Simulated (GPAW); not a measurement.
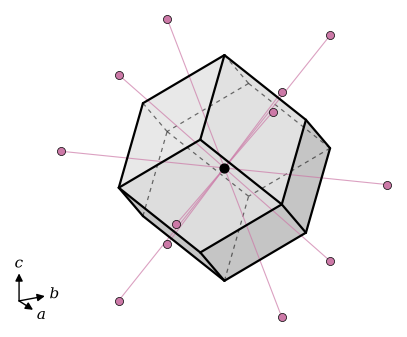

Crystal: MgSe, a cell listed in the Materials Project, as set up for an electronic-structure calculation. The Wigner–Seitz cell of the crystal's lattice, with lines to the lattice points that define its faces. The drawing is computed from the coordinates (standard cell, symmetry found to 0.002 Å).

a = 5.938 Å, b = 5.938 Å, c = 5.938 Å, α = 90.00°, β = 90.00°, γ = 90.00°; space group No. 216, F-43m.

Q: Which of Fedorov's five parallelohedra is it?

A: A rhombic dodecahedron: 12 faces (12 with 4 edges), 24 edges, 14 vertices. Its volume is that of the primitive cell, 52.3 Å³.

Q: Which lattice vectors do the faces bisect?

A:
```csv
example,length (Å),faces,edges of each,area (Å²)
1/2 a + 1/2 b,4.20,12,4,6.2
```

Timing: the PBE single point behind this (2 atoms in its input) took 26 s of wall time on one thread of Intel Xeon Platinum 8375C (Ice Lake). The host was shared, so the time is rough.
